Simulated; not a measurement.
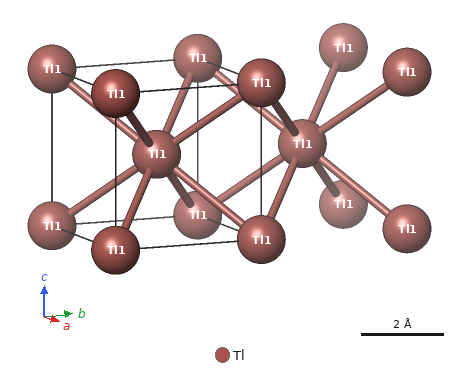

This is a symmetric starting cell of Tl. The picture is a ball-and-stick view of the conventional cell (2 times the calculation's cell), repeated 1 × 2 × 1 with one cell outlined, seen slightly off an axis. Lengths and directions refer to the drawn axes.

All numbers below come from DFT PBE, scalar-relativistic, plane waves, PAW. Settings: plane-wave cutoff 420 eV; k-point mesh 14 × 14 × 14; occupations gaussian; smearing width 0.1 eV; no spin polarisation.

Now this is done to it. The cell is strained by −6.3 % along b and +2.7 % across it (volume −1.3 %), the atoms keeping their fractional coordinates. No relaxation follows. The starting cell wasn't computed here and needn't be at equilibrium, so the pressure needn't be due to the change alone.

Predict the response.

Answer. The pressure is 2.8 GPa (not all of it need come from the change, since the unchanged cell can be under pressure at this level too). The principal stresses (compression positive) are 3.6 GPa along b and 2.3 GPa across it. All forces vanish by symmetry. Near-neighbour distances before and after: Tl–Tl 3.362 → 3.353 Å. The space group (tolerance 0.01 Å) goes from Im-3m (No. 229) to I4/mmm (No. 139).

The changed structure in the same view:

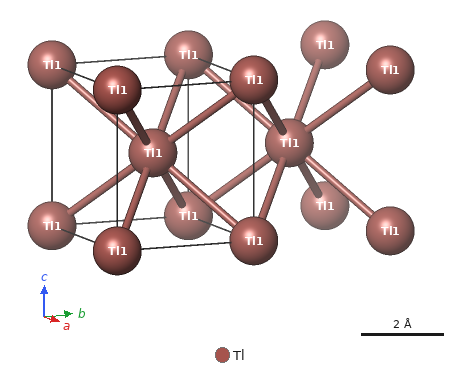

Cost: the PBE single point behind this took 3.7 s of wall time on one thread (processor not recorded). The program was a development build.
